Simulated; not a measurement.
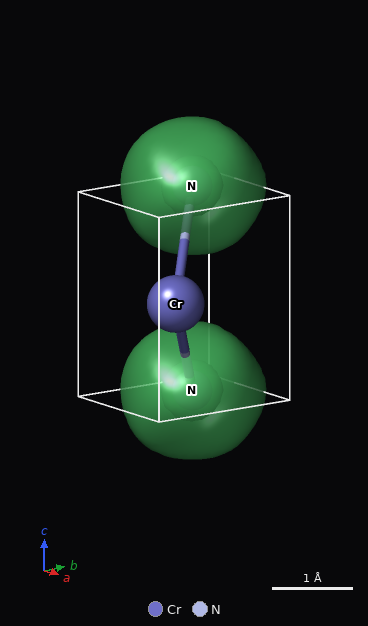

*CrN. Isosurface of the electron localisation function at 0.6 (green), seen slightly off an axis. Core shells and regions of very low density are left out. Sticks mark near contacts.*

Space group P-6m2; a cell that goes back to a database of computed crystals (as listed there, or changed since), not necessarily the ambient phase; the program warned that a starting moment wasn't kept; spin-polarised.

These are results of DFT r2SCAN, scalar-relativistic, plane waves, PAW, not measurements.

Core electrons are frozen (PAW), and the valence fields are smoothed inside the atomic spheres.

Input

```
crystal:
  lattice:
    - [2.6717856673, 0.0, 0.0]
    - [-1.3358928337, 2.3138342614, 0.0]
    - [0.0, 0.0, 2.57894308]
  atoms:
    - { symbol: Cr, position: [0.6666666667, 0.3333333333, 0.5], spin: 4.5 }
    - { symbol: "N", position: [0.3333333333, 0.6666666667, 0.0] }
basis:
  ecutwfc: 500
kpoints:
  mp_grid: { grid: [18, 18, 16] }
hamiltonian:
  xc: r2scan
scf:
  occupations: { method: gaussian, width: 0.1 }
  lower_state_search: "off"
output:
  forces: true
  stress: true
  eigenvalues: true
  populations: true
  write_density: true
  write_potential: true
  elf: true
  volumetric_format: npy
magnetization:
  spin_polarized: true
```

Command:

```sh
dft run input.yaml --threads 1 --pin off --max-ram 2560MiB --backend cpu --events-out ev --progress --plain --runs-dir out
```

Below, planes, directions and counts refer to the conventional cell (a = 2.67 Å, b = 2.67 Å, c = 2.58 Å, α = 90.00°, β = 90.00°, γ = 120.00°).

> Identify the bonds, lone pairs and shells in this picture.

The surface consists of one region wrapped around N (its valence shell), counted in one cell of 2 atoms. Any copies at cell faces, edges or corners count once.

Values along some short contacts:
Cr–N (2.01 Å): the ELF peaks at about 0.80 in the valence shell of N, 0.7 Å from its nucleus, and is about 0.25 at the midpoint; no localised pair shows between them.

> Does the calculation make it a metal, or give it a gap?

It has no gap at the Fermi level in this calculation; for some compounds with open d or f shells that is a failure of the functional, or of the magnetic order tried, and not a property.

Cost: the r2SCAN single point behind this (2 atoms in its input) needed 2.8 min of wall time on one thread of Arm Neoverse V1, with a peak memory of 0.52 GiB. The host was shared, so the time is rough. The program was a development build.
